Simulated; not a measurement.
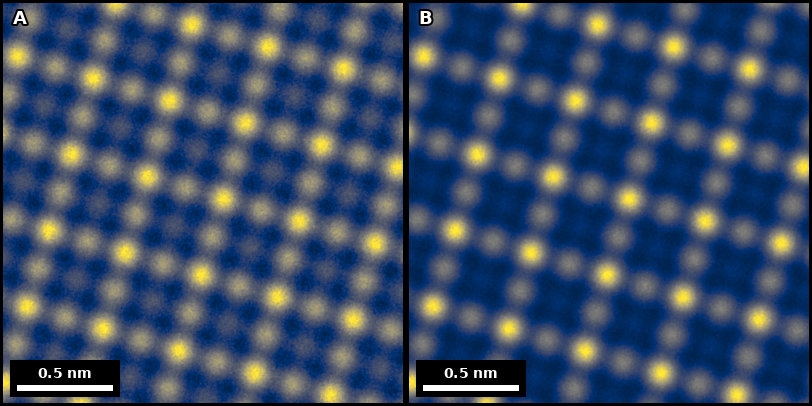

Two simulated images of the same area of AlInAs2 (P-4m2, No. 115) along [001], with a probe of 1.29 Å. One is incoherent Z contrast (Z^1.7 per atom), the other the projected potential of neutral atoms blurred by the probe (iDPC-like, thin sample). Brightness is counted from the darkest point of the image. Shot noise was added. Model: the end point of a relaxation with the program, DFT PBEsol, scalar-relativistic, plane waves, PAW; the starting structure was generated, so it need not be a known form of this composition.

> Which panel is which, and how can one tell?

B is the Z-contrast image and A the potential image. The columns of 1 Al per repeat reach about 6 % of the brightest peak (1 In) in B but about 27 % in A, mainly since the potential grows much more slowly with atomic number. The Al columns show clearly in A alone.

Timing: a run of the PBEsol cell relaxation behind this (4 atoms in its input) needed 45 s on one thread of Intel Xeon 6975P-C (Granite Rapids), with a peak memory of 0.48 GiB. The host was shared, so the time is rough. The program was a development build.
